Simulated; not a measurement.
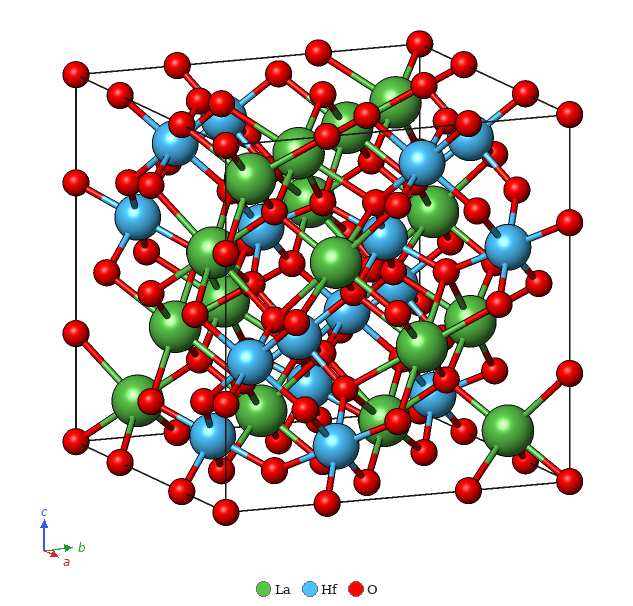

Crystal structure, ball-and-stick style, seen slightly off an axis. The wireframe shows the conventional unit cell.

Cell: a = 10.83 Å, b = 10.83 Å, c = 10.83 Å, α = 90.00°, β = 90.00°, γ = 90.00°.

The composition is La2Hf2O7.

### Identify the Bravais lattice.

Face-centred cubic.

### What are the neighbours of Hf?

Six O in a distorted octahedral arrangement at about 2.1 Å. Not all metal-metal contacts are counted.

### What is the topology of the bonding, in broad terms?

The bonds build a three-dimensional framework.

It goes back to a structure listed in the Materials Project. It is drawn as it came out of a relaxation with the program, DFT PBE, scalar-relativistic, plane waves, PAW.

The PBE cell relaxation behind this (22 atoms in its input) needed 2.4 min on one thread of Arm Neoverse V2, with a peak memory of 0.78 GiB. The host was shared, and the program was a development build.
